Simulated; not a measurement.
# Calculations on GaN

## 1. Relaxation

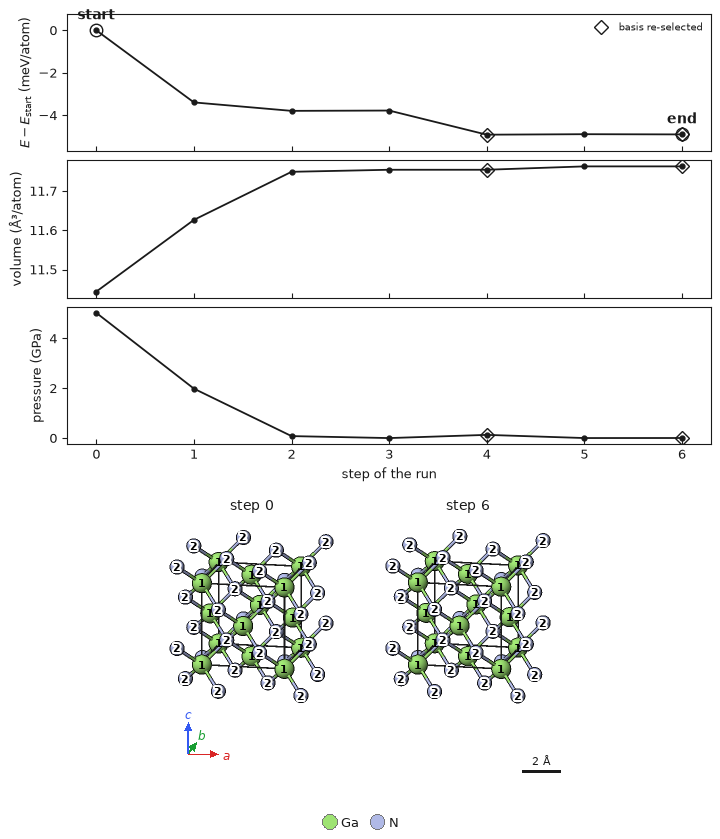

First and last geometry of a relaxation of a crystal of GaN (set up in F-43m), with the history of the run. A ball-and-stick model of the conventional cell (4 times the calculation's cell), seen slightly off an axis. Lengths and directions refer to the drawn axes.

Computed with DFT PBE, scalar-relativistic, plane waves, PAW. (plane-wave cutoff 420 eV; k-point mesh 10 × 10 × 10; occupations gaussian; smearing width 0.02 eV; no spin polarisation; cell and atoms relaxed; force threshold 0.005 eV/Å; at most 80 steps)

> What do the curves and the structures tell?

It converged. The energy falls by 4.9 meV per atom in 4 accepted moves (6 points after the start). All forces vanish by symmetry, so only the cell relaxes. The pressure goes from 5.03 to 0.00 GPa. At 2 points the geometry stayed and the basis and grid were re-selected for the new cell (energy shift of 1.1 meV per atom at most each time). No atom moves by more than 0.005 Å relative to the cell. The drawn cell changes as follows: a = b = c 4.507 → 4.548 Å (+0.9 %); the volume changes by +2.8 %. Near-neighbour distances that change, for instance: Ga1–N2 1.952 → 1.970 Å. The space group stays F-43m (No. 216). Cost: 38 s on 1 thread of Intel(R) Xeon(R) Processor @ 2.50GHz (Skylake/Cascade Lake) (shared host), peak memory 0.33 GiB.

## 2. Relaxation

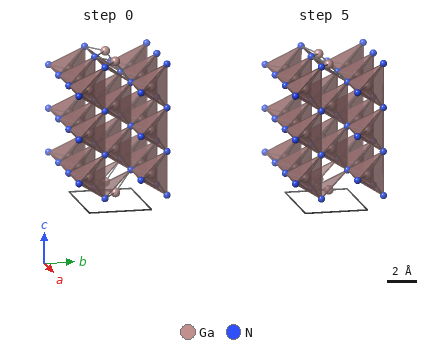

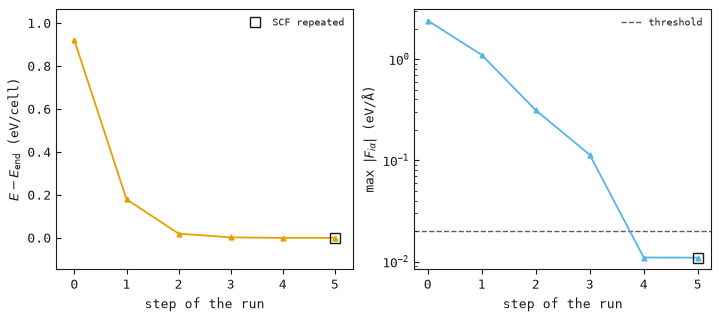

First and last geometry of a relaxation of a slab of composition GaN (cut from the F-43m phase), with the history of the run. The picture is a polyhedral view of the 2 × 1 repeat of the cell, outlined in the plane, without the vacuum, seen slightly off an axis.

Case: (1 1 0) slab, atoms relaxed. The slab is the (1 1 0) face of GaN.

The calculation used DFT PBE, scalar-relativistic, plane waves, PAW.

Input
```yaml
crystal:
  lattice:
    - [3.2162589223, 0.0, 0.0]
    - [0.0, 4.548476988, 0.0]
    - [0.0, 0.0, 24.6487767668]
  atoms:
    - { symbol: Ga, position: [0.5, 0.5, 0.3042747342] }
    - { symbol: "N", position: [0.0, 0.25, 0.3042747342] }
    - { symbol: Ga, position: [0.0, 0.0, 0.3695164895] }
    - { symbol: "N", position: [0.5, 0.75, 0.3695164895] }
    - { symbol: Ga, position: [0.5, 0.5, 0.4347582447] }
    - { symbol: "N", position: [0.0, 0.25, 0.4347582447] }
    - { symbol: Ga, position: [0.0, 0.0, 0.5] }
    - { symbol: "N", position: [0.5, 0.75, 0.5] }
    - { symbol: Ga, position: [0.5, 0.5, 0.5652417553] }
    - { symbol: "N", position: [0.0, 0.25, 0.5652417553] }
    - { symbol: Ga, position: [0.0, 0.0, 0.6304835105] }
    - { symbol: "N", position: [0.5, 0.75, 0.6304835105] }
    - { symbol: Ga, position: [0.5, 0.5, 0.6957252658] }
    - { symbol: "N", position: [0.0, 0.25, 0.6957252658] }
basis:
  ecutwfc: 420
kpoints:
  mp_grid: { grid: [8, 6, 1] }
hamiltonian:
  xc: pbe
scf:
  occupations: { method: gaussian, width: 0.05 }
output:
  forces: true
  eigenvalues: true
  write_density: true
  write_potential: true
  elf: true
  volumetric_format: npy
relax:
  adjacent_minimum: "off"
  f_tol: 0.02
  max_steps: 60
efield:
  axis: 3
  dipole_correction: true
  ramp_width: 0.04
```

Run as
```bash
dft run input.yaml --threads 1 --pin off --max-ram 2560MiB --backend cpu --events-out ev --progress --plain --runs-dir out
```

What do the curves and the structures tell?

It converged. The largest moves relative to the layer's centre, 0.28 Å, are those of Ga1 and Ga13. Ga1 goes at 43° to the normal (+c side). Largest moves by element: Ga 0.28 Å, N 0.05 Å. The lattice vectors keep their values. Among the contacts that change: Ga13–N14 1.970 → 1.862 Å, Ga3–N6 1.970 → 2.009 Å, Ga9–N12 1.970 → 2.001 Å, Ga1–N4 1.970 → 1.952 Å. Among the angles between lasting bonds that change: N2–Ga1–N2 109.5° → 119.4°, Ga1–N2–Ga1 109.5° → 119.4°, Ga1–N4–Ga5 109.5° → 100.0°. The energy falls by 0.920 eV per cell of the calculation in 4 accepted moves (5 points after the start). Largest force component: 2.4 eV/Å at the start, 0.011 eV/Å at the end. 1 step only repeated the SCF at the same geometry.

## 3. A change

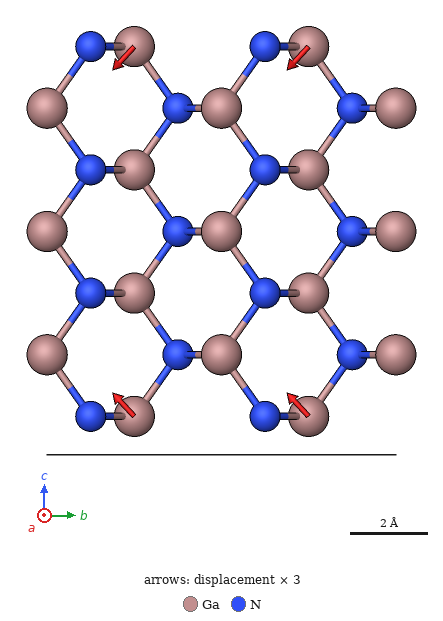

A (1 1 0) slab of GaN as cut from the relaxed bulk. The red arrows show how the atoms are displaced, magnified 3 times. The picture is a ball-and-stick view of the 2 × 2 repeat of the cell, outlined in the plane, without the vacuum, seen along the a axis.

Theory: DFT PBE, scalar-relativistic, plane waves, PAW. Settings: plane-wave cutoff 420 eV; occupations gaussian; no spin polarisation. The k-mesh is chosen for each cell (10×10×10, 8×6×1). Smearing widths differ between the runs.

What was done to the structure, and with what result?

Answer. The atoms of the slab are relaxed at the bulk's in-plane cell. The surface energy (mean of the two faces) falls from 2.21 to 1.70 J/m². The top spacing, between the GaN and GaN planes, goes from 1.61 to 1.49 Å (−7.5 %), the bottom one (GaN to GaN) from 1.61 to 1.49 Å (−7.5 %). The top plane rumples by 0.24 Å. The cell doesn't change. The largest moves relative to the layer's centre, 0.28 Å, are those of Ga atoms. Largest moves by element: Ga 0.28 Å, N 0.05 Å. Near-neighbour distances before and after: Ga–N 1.970 → 1.862 to 2.009 Å.
